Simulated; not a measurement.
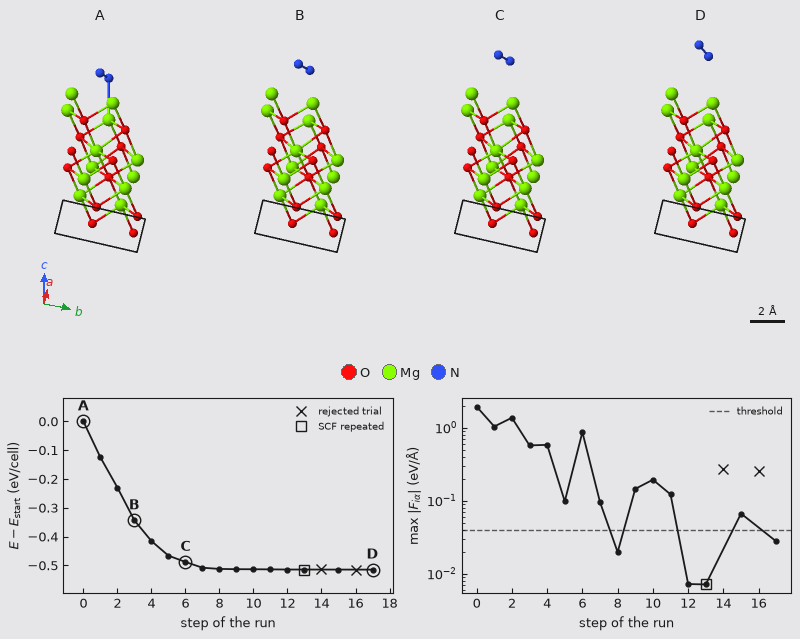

Frames of a constrained relaxation of a slab of composition Mg6NO6 (cut from the Fm-3m phase), marked on the history of the run. Style: ball-and-stick. Shown: the cell of the calculation, outlined in the plane, without the vacuum (origin shifted), from a free direction.

Case: 1 N2 a cell, flat, over a top Mg site. The slab is the (1 1 1) face of MgO with N2 on it. 12 atoms are held fixed.

Theory: DFT PBE+D3(BJ), scalar-relativistic, plane waves, PAW. (plane-wave cutoff 420 eV; k-point mesh 3 × 3 × 1; occupations gaussian; smearing width 0.05 eV; no spin polarisation; dipole correction; atoms relaxed in a fixed cell; force threshold 0.04 eV/Å; at most 100 steps)

**Describe the path.**

An N atom moves most: 1.77 Å along the normal (+c). By element the largest moves are N 1.77 Å, Mg 0.01 Å. O stays in place. The lattice vectors keep their values. Among the contacts that change: Mg–N 2.620 → 3.974 Å. The energy falls by 0.514 eV per cell of the calculation in 14 accepted moves (17 points after the start). The largest force component left free by the constraints goes from 1.9 to 0.028 eV/Å. The line search rejected the trial steps at points 14, 16 of the run, counted from 0. 1 step only repeated the SCF at the same geometry. The forces were under the threshold at step 8 (counted from 0), but the run went on from there. Cost: 7.2 min on 4 threads of Arm Neoverse V1, with other jobs on the host, peak memory 2 GiB. From step 0 to 3: an N atom moves most (0.57 Å), energy −0.343 eV per cell of the calculation. From step 3 to 6: N atoms move most (0.58 Å), energy −0.144 eV per cell of the calculation. From step 6 to 17: an N atom moves most (0.63 Å), energy −26.6 meV per cell of the calculation.

Limits of the set-up: the periodic images lie only 6.0 Å apart, so the values are limited by the cell's size.
